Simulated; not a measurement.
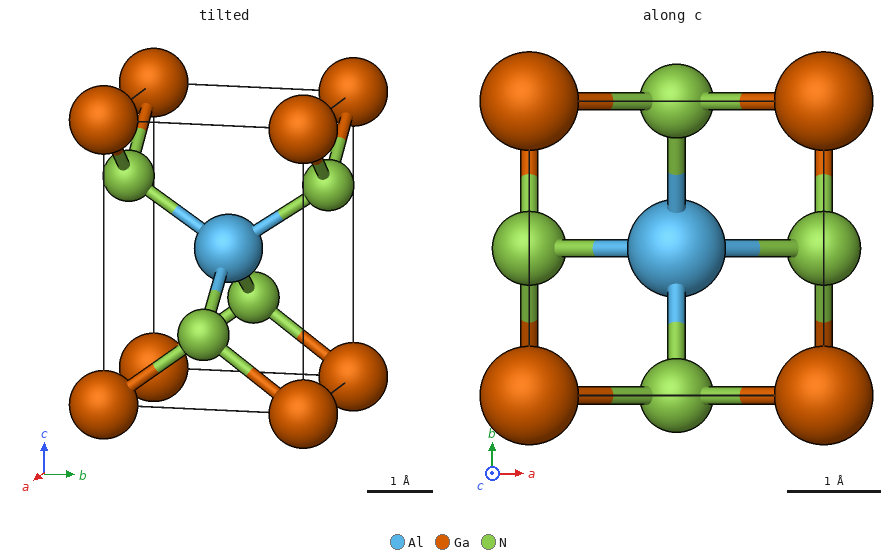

Ball-and-stick representation of a periodic structure, projected slightly off an axis and along the c axis. The conventional unit cell is drawn as a box. Cell: a = 3.17 Å, b = 3.17 Å, c = 4.46 Å, α = 90.00°, β = 90.00°, γ = 90.00°.

The starting point was a structure listed in the Materials Project. Earlier steps of the study may have refined or changed the cell and positions. It was run through an electronic-structure code as a DFT input.

Caption:

Formula: AlGaN2. The structure has P-4m2 (No. 115) symmetry and a primitive tetragonal lattice. The cell comprises 1 formula unit: 1 Al, 1 Ga, 2 N. Each Al atom is coordinated by four N in a tetrahedral arrangement at about 1.9 Å. Each Ga has four N in a tetrahedral arrangement at about 2.0 Å. Each N atom is coordinated by two Al and two Ga in a tetrahedral arrangement (about 1.9 Å to Al, 2.0 Å to Ga). The bonds build a three-dimensional framework.

All computed values are from the program, DFT PBE, scalar-relativistic, plane waves, PAW. Settings: a plane-wave cutoff of 420 eV, an 8×8×6 k-point grid, Gaussian smearing of 0.02 eV, no spin polarisation.

Is the electronic structure metallic or gapped?

A semiconductor at this level, with a gap of 2.65 eV, direct.

How charged are the atoms, by the Bader scheme?

Al +2.42 e; Ga +1.53 e; N -1.97 e.

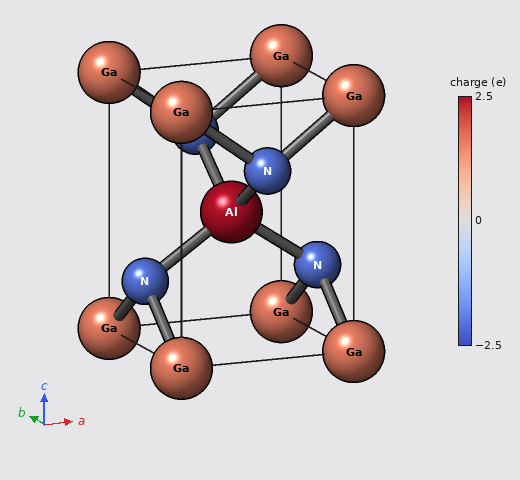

The atoms coloured by those charges. The run's cell of 4 atoms is drawn.

Does the calculation find this structure at rest?

Yes. All forces vanish to within 0.01 eV/Å. The pressure is 0.0 GPa, close to zero.

The PBE single point behind this (4 atoms in its input) took 50 s of wall time on one thread of Arm Neoverse V2. The command was `dft run input.yaml --threads 1 --pin off --max-ram 2560MiB --backend cpu --events-out ev --progress --plain --runs-dir out`. The host was shared, so the time is rough. The program was a development build.
